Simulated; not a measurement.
# W2C (010): surface energy and levels, part 3 of 4

This session takes W2C and sets out to find the bulk's equilibrium cell, then cut the (010) surface, relax it and get its surface energy and levels.

DFT PBE, scalar-relativistic, plane waves, PAW.

### Step 4. Bulk reference on the slab's mesh

input.yaml

```yaml
crystal:
  lattice:
    - [4.746573408, 0.0, 0.0]
    - [0.0, 5.2274828764, 0.0]
    - [0.0, 0.0, 6.0956914999]
  atoms:
    - { symbol: W, position: [0.7554717512, 0.0810363778, 0.1233583966] }
    - { symbol: W, position: [0.2554717512, 0.9189636222, 0.3766416034] }
    - { symbol: W, position: [0.7445282488, 0.5810363778, 0.3766416034] }
    - { symbol: W, position: [0.2445282488, 0.4189636222, 0.1233583966] }
    - { symbol: W, position: [0.7554717512, 0.5810363778, 0.8766416034] }
    - { symbol: W, position: [0.2554717512, 0.4189636222, 0.6233583966] }
    - { symbol: W, position: [0.7445282488, 0.0810363778, 0.6233583966] }
    - { symbol: W, position: [0.2445282488, 0.9189636222, 0.8766416034] }
    - { symbol: C, position: [0.5, 0.75, 0.1217453197] }
    - { symbol: C, position: [0.0, 0.25, 0.3782546803] }
    - { symbol: C, position: [0.5, 0.25, 0.8782546803] }
    - { symbol: C, position: [0.0, 0.75, 0.6217453197] }
basis:
  ecutwfc: 420
kpoints:
  mp_grid: { grid: [7, 7, 6] }
hamiltonian:
  xc: pbe
scf:
  occupations: { method: gaussian, width: 0.1 }
output:
  forces: true
  stress: true
  eigenvalues: true
```

On the command line:

```
> dft run input.yaml --threads 4 --pin off --max-ram 10240MiB --backend cpu --events-out ev --progress --plain --runs-dir out
```

Standard output, shortened:

```text
Warning: RAYON_NUM_THREADS=4 ignored (pool sized by the plan → 4); use --threads N
[...]
Pseudopotentials: kind: paw
Pseudopotential: W, paw, valence charge 14, recommended cutoff 420 eV (normal), W.paw
Pseudopotential: C, paw, valence charge 4, recommended cutoff 420 eV (normal), C.paw
Functional definition: PBE
[...]
Crystal: 12 atoms, lattice volume = 151.250 Å³
[...]
  atom   5  W     -0.02219307    -0.00356391    -0.02707037
  atom   6  W     -0.02219307     0.00356391     0.02707037
  atom   7  W      0.02219307    -0.00356391     0.02707037
  atom   8  W      0.02219307     0.00356391    -0.02707037
[...]
--- Stress (GPa, compression-positive) ---
       -0.181764       0.000000       0.000000
        0.000000      -0.072866       0.000000
        0.000000       0.000000       0.333026
  P = ⅓ Tr σ = 0.0261 GPa (0.261 kbar)
--- Band table (eV; the first three rows and the last of 64) ---
[...]
```

Wall time 10 s (4 threads of Arm Neoverse V1, shared host); peak memory 0.89 GiB.

Bulk reference and slab share their plane, in-plane mesh and smearing. Its energy with the smearing taken to zero: -7006.8942 eV/atom.

### Step 5. The (010) slab

Planes are indexed in the bulk's conventional cell (Pbcn (No. 60)), a = 4.747 Å, b = 6.096 Å, c = 5.227 Å, α = 90.00°, β = 90.00°, γ = 90.00°.

Cut from the relaxed bulk: a (010) slab, 12.2 Å thick as cut, with 15 Å of vacuum; its outer planes are W2C (top) and W2C (bottom).

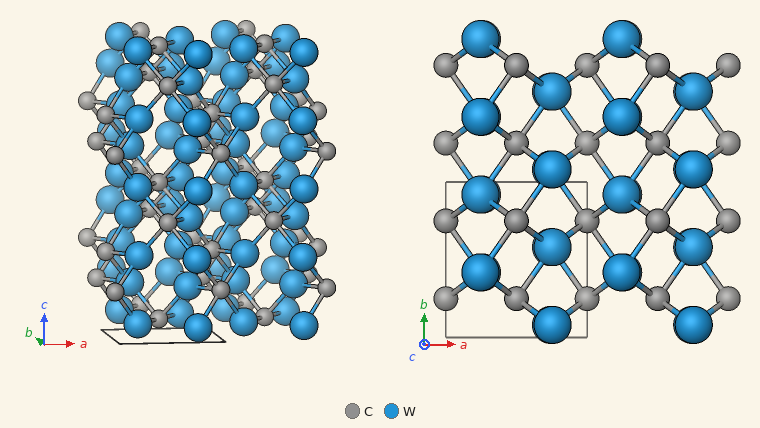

The slab as cut, seen from the side (left, normal up) and from above (right); carbon grey, tungsten blue. 2×2 surface cells are drawn, with atoms on the cell's edges repeated; the outline under the slab is one cell, and the vacuum is left out.

### Step 6. Single point on the unrelaxed (010) slab

A dipole layer in the vacuum cancels the field that periodic copies would set up if the slab's two faces differ.

input.yaml

```yaml
crystal:
  lattice:
    - [4.746573408, 0.0, 0.0]
    - [0.0, 5.2274828764, 0.0]
    - [0.0, 0.0, 27.2012158185]
  atoms:
    - { symbol: C, position: [0.5, 0.75, 0.2757229695] }
    - { symbol: W, position: [0.7554717512, 0.0810363778, 0.276084454] }
    - { symbol: W, position: [0.2445282488, 0.4189636222, 0.276084454] }
    - { symbol: W, position: [0.2554717512, 0.9189636222, 0.3328442806] }
    - { symbol: W, position: [0.7445282488, 0.5810363778, 0.3328442806] }
    - { symbol: C, position: [0.0, 0.25, 0.3332057651] }
    - { symbol: C, position: [0.0, 0.75, 0.3877711136] }
    - { symbol: W, position: [0.2554717512, 0.4189636222, 0.3881325982] }
    - { symbol: W, position: [0.7445282488, 0.0810363778, 0.3881325982] }
    - { symbol: W, position: [0.7554717512, 0.5810363778, 0.4448924247] }
    - { symbol: W, position: [0.2445282488, 0.9189636222, 0.4448924247] }
    - { symbol: C, position: [0.5, 0.25, 0.4452539092] }
    - { symbol: C, position: [0.5, 0.75, 0.4998192577] }
    - { symbol: W, position: [0.7554717512, 0.0810363778, 0.5001807423] }
    - { symbol: W, position: [0.2445282488, 0.4189636222, 0.5001807423] }
    - { symbol: W, position: [0.2554717512, 0.9189636222, 0.5569405688] }
    - { symbol: W, position: [0.7445282488, 0.5810363778, 0.5569405688] }
    - { symbol: C, position: [0.0, 0.25, 0.5573020533] }
    - { symbol: C, position: [0.0, 0.75, 0.6118674018] }
    - { symbol: W, position: [0.2554717512, 0.4189636222, 0.6122288864] }
    - { symbol: W, position: [0.7445282488, 0.0810363778, 0.6122288864] }
    - { symbol: W, position: [0.7554717512, 0.5810363778, 0.6689887129] }
    - { symbol: W, position: [0.2445282488, 0.9189636222, 0.6689887129] }
    - { symbol: C, position: [0.5, 0.25, 0.6693501974] }
    - { symbol: C, position: [0.5, 0.75, 0.723915546] }
    - { symbol: W, position: [0.7554717512, 0.0810363778, 0.7242770305] }
    - { symbol: W, position: [0.2445282488, 0.4189636222, 0.7242770305] }
basis:
  ecutwfc: 420
kpoints:
  mp_grid: { grid: [7, 7, 1] }
hamiltonian:
  xc: pbe
scf:
  occupations: { method: gaussian, width: 0.1 }
output:
  forces: true
  stress: true
  eigenvalues: true
  write_density: true
  write_potential: true
  elf: true
  volumetric_format: npy
efield:
  axis: 3
  dipole_correction: true
```

On the command line:

```
> dft run input.yaml --threads 4 --pin off --max-ram 10240MiB --backend cpu --events-out ev --progress --plain --runs-dir out
```

Standard output:

```text
Warning: RAYON_NUM_THREADS=4 ignored (pool sized by the plan → 4); use --threads N
Engine: dft, aarch64-unknown-linux-gnu
Pseudopotentials: kind: paw
Pseudopotential: C, paw, valence charge 4, recommended cutoff 420 eV (normal), C.paw
Pseudopotential: W, paw, valence charge 14, recommended cutoff 420 eV (normal), W.paw
Functional definition: PBE
  parameter kappa = 0.804
  parameter beta = 0.06672455060314922
  exchange = pbe_x(kappa = kappa, mu = beta*pi^2/3)
  correlation = pbe_c(beta = beta)
Crystal: 27 atoms, lattice volume = 674.934 Å³
Basis set: ecut = 420 eV, 13161 PW (Γ), exchange–correlation on 64×72×384 points (8 copies of the dense FFT grid, shifted against one another)
Bands: 173, of which v1, the nominal top of the filled ones, is band 144 counted from 1 (143 counted from 0)
Symmetry: 2 space group operations
Space group: P2 (ITA 3), of the structure as read, at distance tolerance 8.8e-5 Å
k-points: 25 of 49
Non-local potential: C, projectors of the file, l = 0: 2, l = 1: 2, l = 2: 1
Non-local potential: W, projectors of the file, l = 0: 3, l = 1: 2, l = 2: 2, l = 3: 1
PAW form: soft (Blöchl's): semilocal exchange-correlation on the pseudo side does not see the compensation charge
PAW one-centre angular grid: C, 110 points (default); XC on 64 Gauss nodes
PAW one-centre angular grid: W, 590 points (default); XC on 64 Gauss nodes
Initial density: superposition of atomic densities (neutral atoms: chi_scale 0, normalization atom), corrected by the library's trained network
Initial wavefunctions: pseudopotential atomic-orbital guess
Functional: x = pbe(κ = 0.804, μ = 0.2195149727645171), c = pbe(β = 0.06672455060314922)
SCF iter   1: F=—  HF=-189174.224683 eV  |F-HF|=—  |Δ(HF+E_count)|=         —  Δρ=5.52e-3  dr2=4.63e-1  ethr=1.77e-3  p=-0.011 e·Å  D=-2.97e-3 V/Å  ΔV_dip=0.08 eV  dr2_dipole=1.34e-1  V_vac-E_F(+/−)=4.53/4.45 eV  ⟨swp⟩=9.1  Hψ=21096  notcnv=0
efield: sawtooth ramp at fractional position 0.9500 (placed from the atoms, in the widest stretch of the axis that holds none; the zero of the levels goes with the place), width 0.1000; the density the first Hamiltonian is built on has a dipole p = -0.011 e·Å; the dipole correction subtracts the counter field D = -2.97e-3 V/Å, which shifts the + side's vacuum level by +0.08 eV against the − side's; the planar-averaged density in the ramp window peaks in size at 2.2e-5 e/Å³
preconditioner: auto → LDOS  [metal: Δε(μ)=0.007 eV  Ē_g=6.323 eV  σ=0.100 eV  W_gap=0.04  n_scr=140 (ndim 8)  ℏωp=17.2 eV  f_vac=0.431  D(μ)=19.86/eV (n_scr^D=138)  β→1.0]
SCF iter   2: F=—  HF=-189174.222482 eV  |F-HF|=—  |Δ(HF+E_count)|=   2.20e-3  Δρ=2.47e-3  dr2=5.64e-2  ethr=1.61e-4  p=-0.009 e·Å  D=-2.30e-3 V/Å  ΔV_dip=0.06 eV  dr2_dipole=7.77e-3  V_vac-E_F(+/−)=4.50/4.44 eV  ⟨swp⟩=2.0  Hψ=6832  notcnv=0  defer=125
SCF iter   3: F=—  HF=-189174.216591 eV  |F-HF|=—  |Δ(HF+E_count)|=   5.89e-3  Δρ=9.03e-4  dr2=1.08e-2  ethr=1.96e-5  p=-0.005 e·Å  D=-1.26e-3 V/Å  ΔV_dip=0.03 eV  dr2_dipole=3.41e-4  V_vac-E_F(+/−)=4.49/4.45 eV  ⟨swp⟩=3.2  Hψ=7090  notcnv=0  defer=125
SCF iter   4: F=—  HF=-189174.214603 eV  |F-HF|=—  |Δ(HF+E_count)|=   1.99e-3  Δρ=2.07e-4  dr2=7.78e-4  ethr=3.76e-6  p=-0.004 e·Å  D=-1.11e-3 V/Å  ΔV_dip=0.03 eV  dr2_dipole=3.47e-4  V_vac-E_F(+/−)=4.49/4.46 eV  ⟨swp⟩=2.6  Hψ=5923  notcnv=0  defer=125
SCF iter   5: F=—  HF=-189174.214795 eV  |F-HF|=—  |Δ(HF+E_count)|=   1.92e-4  Δρ=1.01e-4  dr2=1.51e-4  ethr=2.70e-7  p=-0.003 e·Å  D=-8.80e-4 V/Å  ΔV_dip=0.02 eV  dr2_dipole=1.46e-5  V_vac-E_F(+/−)=4.49/4.47 eV  ⟨swp⟩=3.0  Hψ=7213  notcnv=0  defer=125
SCF iter   6: F=—  HF=-189174.214802 eV  |F-HF|=—  |Δ(HF+E_count)|=   6.29e-6  Δρ=2.16e-5  dr2=6.07e-6  ethr=5.25e-8  p=-0.003 e·Å  D=-7.97e-4 V/Å  ΔV_dip=0.02 eV  dr2_dipole=2.22e-7  V_vac-E_F(+/−)=4.49/4.47 eV  ⟨swp⟩=3.5  Hψ=7635  notcnv=0  defer=125
SCF iter   7: F=—  HF=-189174.215660 eV  |F-HF|=—  |Δ(HF+E_count)|=   8.58e-4  Δρ=8.53e-6  dr2=1.24e-6  ethr=2.11e-9  p=-0.003 e·Å  D=-7.85e-4 V/Å  ΔV_dip=0.02 eV  dr2_dipole=6.57e-9  V_vac-E_F(+/−)=4.49/4.47 eV  ⟨swp⟩=3.2  Hψ=8602  notcnv=0  defer=9
SCF iter   8: F=—  HF=-189174.215661 eV  |F-HF|=—  |Δ(HF+E_count)|=   7.55e-7  Δρ=3.57e-6  dr2=2.06e-7  ethr=4.30e-10  p=-0.003 e·Å  D=-7.80e-4 V/Å  ΔV_dip=0.02 eV  dr2_dipole=1.09e-8  V_vac-E_F(+/−)=4.49/4.47 eV  ⟨swp⟩=3.7  Hψ=7769  notcnv=0  defer=9
SCF iter   9: F=-189174.215661 eV  HF=-189174.215661 eV  |F-HF|=1.66e-9  |Δ(HF+E_count)|=   6.08e-8  Δρ=9.14e-7  dr2=1.22e-8  ethr=3.47e-11  p=-0.003 e·Å  D=-7.77e-4 V/Å  ΔV_dip=0.02 eV  dr2_dipole=4.44e-10  V_vac-E_F(+/−)=4.49/4.47 eV  ⟨swp⟩=21.8  Hψ=38899  notcnv=0
SCF 1 converged in 9 iterations: F = -189174.215661 eV  dr2 = 1.22e-8
WARN: The output density's exchange-correlation potential varies sharply where the density is thin. Do not read a vacuum level from v_tot or v_xc, or from such a field of the output density. On a cell that repeats whose density bears no net charge and no dipole along the vacuum's axis use v_es (v_loc + v_h of the components); under efield.dipole_correction with no amplitude use v_es + v_field, which holds any external_charges[].barrier, or the levels of the report's work_function block, which leave it out; under a non-zero efield.amplitude the vacuum is tilted and has no level; on a cell that repeats and bears such a dipole with no correction it is tilted too, and efield.dipole_correction with no amplitude gives each side of its ramp a level where efield: is served; in a cell that repeats whose density bears a net charge (total_charge, or a fill off its count) it is curved and has none; of a slab under crystal.periodic whose density bears no net charge use v_es, which has a level on each side, short of where the two are joined; of another it falls or rises all the way out and has none; of a slab beside external_charges read slab_vacuum_level instead, which it has where they leave it neutral. The grid or the basis barely resolves most such structure, and the values can differ between equally converged runs; as a rule a tighter scf.convergence.dr2_threshold does not remove it. Where the density itself ripples (under the LDA too) a higher basis.ecutwfc lessens it. The files hold the spikes' plane waves up to the density's cutoff. Files: v_tot_of_output_density and the like, and their columns of v_z.tsv (output.write_potential); v_xc_of_output_density and the like, and their columns of v_comp_z.tsv (output.write_potential_components). Measured: with its Gaussian average of σ = 0.25 Å subtracted twice, the exchange-correlation potential is over 0.1 eV at 627 of the grid points where the equally averaged density (valence and model cores) is under 1e-3 e/Å³, and 0.341 eV at the most among them, at an averaged density of 8.6e-8 e/Å³. See output.write_potential in the manual, Limitations
SCF converged after 9 iterations
Free energy (F): -189174.215661 eV
Harris-Foulkes:  -189174.215661 eV  (|F-HF|=1.66e-9)
Internal energy: -189174.114183 eV  (E = F + TS)
E sigma→0 (E₀):  -189174.164922 eV
Entropy (-TS):   -0.101478 eV (-3.758 meV/atom)
Fermi energy:    8.539883 eV
Dipole field:    D = -0.000792 V/Å  (p = -0.002955 e·Å, saw-weighted, corrected)
Work function:   Φ+ = 4.4937 eV   Φ− = 4.4722 eV
Levels:          The Fermi level and band energies are counted from a zero that moves with the ramp; work functions are not
--- Per-component energies (eV) ---
  E_band       = -5106.186300
  E_kinetic    = 8889.471446
  E_local      = -350236.090742  (includes V_loc(G=0)·N_el)
  E_nonlocal   = 246.843783
  E_hartree    = 171560.566108
  E_xc         = -5227.575937
  E_vxc        = -4821.129729  (∫ρ·V_xc dr)
  E_paw        = -155014.029608  (= ΣΔE_a)
  E_vpaw       = -2306.441148  (= ΣTr[D̂ρ^β])
  E_aug_tail   = -0.001087  (compensation charges beyond the density's cutoff)
  E_efield     = 0.000001  (sawtooth field / dipole correction)
  E_vefield    = 0.003122  (∫n·V_field dr)
  E_ewald      = 140606.701854
  E_smearing   = -0.101478  (= −TS)
  E_closure    = -0.000000  (closes the sum)
  Σ components = -189174.215661   (vs F -189174.215661, Δ=0.00e0)
--- Forces (eV/Å), atoms counted from 1 ---
  atom   1  C      0.00000000     0.00000000    -0.75099999
  atom   2  W     -1.69778713    -0.33913863     1.85181647
  atom   3  W      1.69778713     0.33913863     1.85181647
  atom   4  W     -0.10325605     0.22972140    -0.52262446
  atom   5  W      0.10325605    -0.22972140    -0.52262446
  atom   6  C      0.00000000     0.00000000    -0.92570973
  atom   7  C      0.00000000     0.00000000     0.11088320
  atom   8  W     -0.04825220     0.03546921    -0.51136050
  atom   9  W      0.04825220    -0.03546921    -0.51136050
  atom  10  W      0.06392799     0.02284358    -0.09492530
  atom  11  W     -0.06392799    -0.02284358    -0.09492530
  atom  12  C      0.00000000     0.00000000     0.03751522
  atom  13  C      0.00000000     0.00000000    -0.05491424
  atom  14  W     -0.03419350     0.00857238     0.11604893
  atom  15  W      0.03419350    -0.00857238     0.11604893
  atom  16  W     -0.02686063    -0.17158174    -0.12203034
  atom  17  W      0.02686063     0.17158174    -0.12203034
  atom  18  C      0.00000000     0.00000000     0.00081643
  atom  19  C      0.00000000     0.00000000     0.16233058
  atom  20  W      0.15716093    -0.19737215     0.30247054
  atom  21  W     -0.15716093     0.19737215     0.30247054
  atom  22  W      0.46846496     0.03898901     0.84492461
  atom  23  W     -0.46846496    -0.03898901     0.84492461
  atom  24  C      0.00000000     0.00000000     1.32766748
  atom  25  C      0.00000000     0.00000000     1.19653237
  atom  26  W     -0.41811648    -0.53503865    -2.41637508
  atom  27  W      0.41811648     0.53503865    -2.41637508
  max |Σ_I F_I| component: 1.10e-5 eV/Å
--- Stress (GPa, compression-positive) ---
       -4.266907      -1.471556       0.000000
       -1.471556      -3.740245       0.000000
        0.000000       0.000000      -2.936325
  P = ⅓ Tr σ = -3.6478 GPa (-36.478 kbar)
--- Band table (eV; the first three rows and the last of 25) ---
  k-point 0: bands = ["-66.0186", "-65.9824", "-65.9756", "-65.9617", "-65.9499", "-65.9445", "-65.9390", "-65.9310", "-65.9257", "-65.9236", "-65.8774", "-65.8571", "-65.8529", "-65.8157", "-65.8122", "-65.8078", "-65.7408", "-65.7214", "-30.8293", "-30.7408", "-30.6732", "-30.5740", "-30.5226", "-30.5112", "-30.4926", "-30.4715", "-30.4485", "-30.4239", "-30.4044", "-30.3928", "-30.3799", "-30.3588", "-30.3450", "-30.3335", "-30.3114", "-30.2933", "-30.2759", "-30.2694", "-30.2573", "-30.2321", "-30.2172", "-30.1970", "-30.1874", "-30.1790", "-30.1747", "-30.1577", "-30.1465", "-30.1381", "-30.1268", "-30.1148", "-30.0909", "-30.0851", "-30.0733", "-30.0665", "-30.0363", "-30.0032", "-29.9908", "-29.9844", "-29.9836", "-29.9579", "-29.9386", "-29.9215", "-29.8866", "-29.8681", "-29.8567", "-29.8383", "-29.8332", "-29.8201", "-29.8038", "-29.7702", "-29.6994", "-29.6733", "-5.9895", "-5.4024", "-4.6634", "-4.0581", "-3.8599", "-3.6046", "-3.4193", "-2.5050", "-2.0774", "0.3118", "0.4398", "1.0717", "1.0849", "1.2084", "1.3263", "1.7696", "1.9408", "1.9857", "2.1081", "2.3208", "2.4207", "2.5304", "2.6789", "2.8482", "2.8851", "3.0742", "3.2646", "3.2881", "3.5377", "3.5453", "3.5752", "3.7750", "3.8221", "4.1248", "4.2707", "4.2928", "4.4413", "4.4736", "4.6431", "4.6910", "4.7796", "4.9182", "5.0820", "5.1325", "5.1925", "5.2743", "5.3904", "5.5025", "5.5506", "5.7088", "5.8785", "5.9369", "6.0983", "6.2494", "6.4803", "6.4912", "6.5867", "6.7689", "6.9147", "6.9370", "7.0145", "7.3458", "7.4617", "7.5759", "7.6632", "7.7473", "7.8590", "7.9735", "8.0959", "8.1231", "8.1503", "8.3615", "8.4598", "8.5857", "8.6873", "8.8571", "8.9716", "9.0531", "9.2183", "9.2387", "9.2693", "9.6041", "9.6078", "9.7027", "9.8034", "9.9032", "10.0829", "10.0994", "10.2142", "10.2819", "10.3716", "10.4009", "10.6903", "10.8546", "10.9129", "10.9927", "11.0734", "11.1041", "11.1852", "11.2909", "11.3810"]
[... 3 lines left out ...]
```

Run time: 2.9 min. Hardware: 4 threads of Arm Neoverse V1, shared host; peak memory 3.5 GiB.

From the log: work function 4.49 eV (top face), 4.47 eV (bottom face).

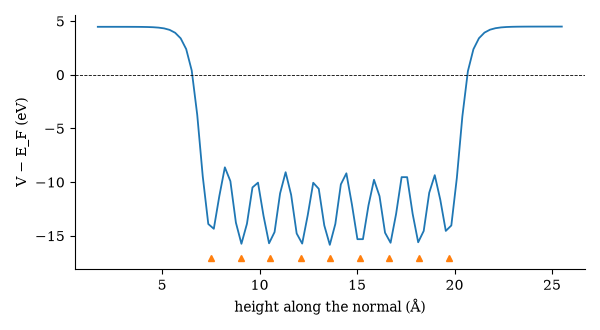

Plane-averaged electrostatic potential energy of an electron across the slab, counted from the Fermi level; triangles mark the atomic planes. The flat parts are the vacuum levels.

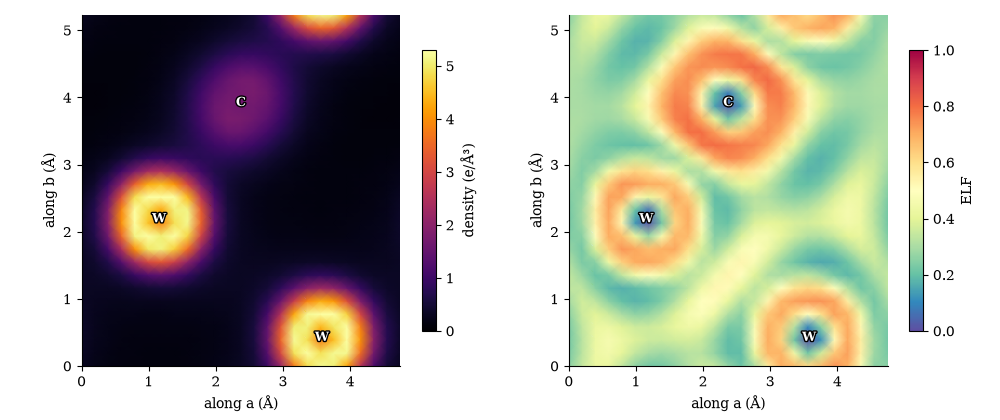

Density (left) and ELF (right) in a lattice plane of the grid's cell (edges 4.75 and 5.23 Å, at 0.276 of the third edge), which holds C and W. Only atoms in the plane are labelled. Both are smooth fields of the valence electrons: close to the nuclei they are not physical.

Outside the cores ELF peaks at 0.86 beside C, off the lines to its neighbours, 0.8 Å from C; 0.82 outside the outer layer, 2.0 Å from W; 0.78 on the C–W line, 0.7 Å from C.

(Part 3 of 4 ends here.)
